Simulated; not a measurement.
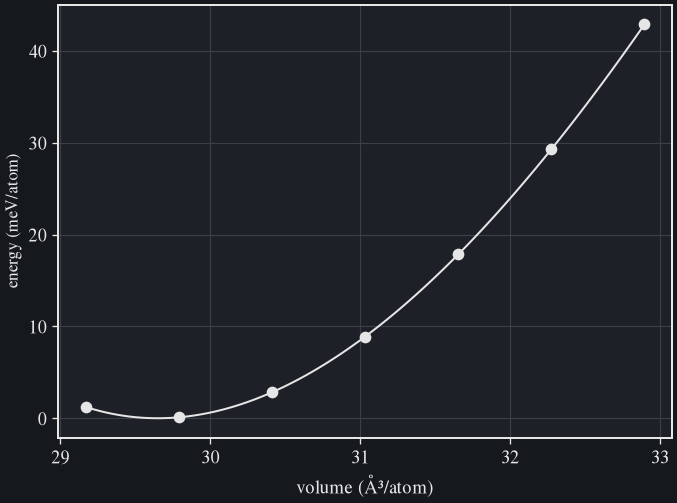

The picture above shows the energy against volume for Pb, space group Im-3m (No. 229).

Starting cell:
```yaml
crystal:
  lattice:
    - [-1.97966, 1.97966, 1.97966]
    - [1.97966, -1.97966, 1.97966]
    - [1.97966, 1.97966, -1.97966]
  atoms:
    - { symbol: Pb, position: [0.00000, 0.00000, 0.00000] }
```

Computed with an electronic-structure code: plane-wave DFT, no spin polarisation; energies at scaled volumes of the given cell, shape and fractions fixed, counted from the fit's minimum, third-order Birch-Murnaghan fit. Level: PBEsol.

- k mesh: 9×9×9
- occupations: Fermi–Dirac
- smearing width: 0.05 eV
- potentials: built-in PAW
- wave cutoff: 420 eV
- density cutoff: 1680 eV

This calculation gives: equilibrium volume 29.65 Å³/atom and bulk modulus 48.9 GPa.

Now the level changes from PBEsol to HSE06. The second calculation uses k mesh 6×6×6. Predict the effect.

The equilibrium volume rises from 29.65 to 30.60 Å³/atom (+3.2 %) and the bulk modulus falls from 48.9 to 44.2 GPa (−10 %).

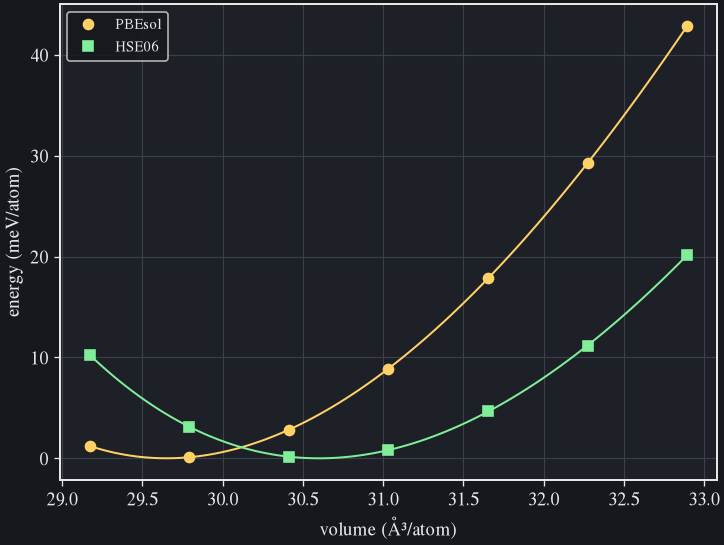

The two results together.

For PBEsol, limits of the calculation: spin-orbit coupling left out, heavy elements.

For HSE06, limits of the calculation: coarse k mesh; spin-orbit coupling left out, heavy elements.

V0 and the bulk modulus come from third-order Birch–Murnaghan fits.

Timing: 16 timed runs behind this needed 0.37 to 62 s of wall time each (median 5.2 s), on 2 threads of AMD EPYC 7R13 (Zen 3) or Intel Xeon 6975P-C (Granite Rapids), plus one NVIDIA H100 GPU for 7 of the runs. For example: PBEsol single point (7 runs), 0.37 to 0.51 s each on 2 threads; HSE06 equation of state, 62 s on 2 threads. Each time covers all that its run computed. The hosts were shared, and the program was a development build.
